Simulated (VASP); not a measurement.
System: Ca$_{2}$AsI, space group R-3m (No. 166), 4 atoms in the primitive cell. The cell is scaled at fixed shape and fractional positions. At 31.10 Å³/atom, a = 4.397 Å, c = 22.290 Å (hexagonal axes). VASP 6.6.1; PBE, VASP PAW PBE potentials, release 64 (I, As, Ca_sv), no spin polarisation, no spin-orbit coupling, 7×7×7 k mesh, 520 eV cutoff, Fermi-Dirac smearing of 0.05 eV.

At 0.4 GPa the lowest conduction level lies 2.18 eV (Γ) above the valence top at Γ.

Q: How does this level move from −1.5 GPa to 3.0 GPa?

A: Γ rises by 0.55 eV. A straight line through the points has a slope of +121 at Γ (meV per GPa).

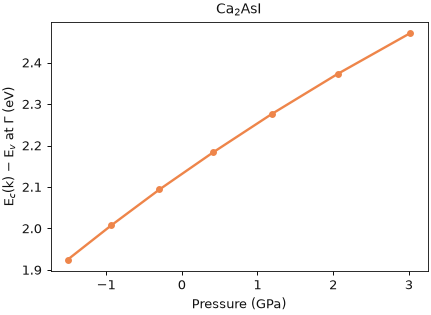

Lowest conduction level at Γ, counted from the valence-band top at Γ.

```
pressure  Γ (eV)  volume (Å³/atom)
−1.5 GPa    1.92             32.97
−0.9 GPa    2.01             32.34
−0.3 GPa    2.09             31.72
 0.4 GPa    2.18             31.10
 1.2 GPa    2.28             30.48
 2.1 GPa    2.37             29.86
 3.0 GPa    2.47             29.23
```

The smallest gap over all k points computed is 1.65, 1.63, 1.61, 1.59, 1.57, 1.54 and 1.51 eV in turn; it lies up to 0.96 eV under the lowest value plotted. Spin-orbit coupling is left out, which matters for I and As. LDA, GGA and most meta-GGA functionals understate gaps. A mesh with an odd division misses points of the zone boundary, where a smaller gap can lie.

Wall-clock times with 4 atoms in the input: PBE equation of state (6 runs), 6.1 to 9.4 min each; PBE single point, 7.9 min. They ran on one MPI rank of Intel Xeon Platinum 8488C (Sapphire Rapids). Launch command: `mpirun -np 1 vasp_std > vasp.out`. The times give a sense of scale, and aren't a controlled comparison. The hosts were shared with other jobs, which can slow a run.
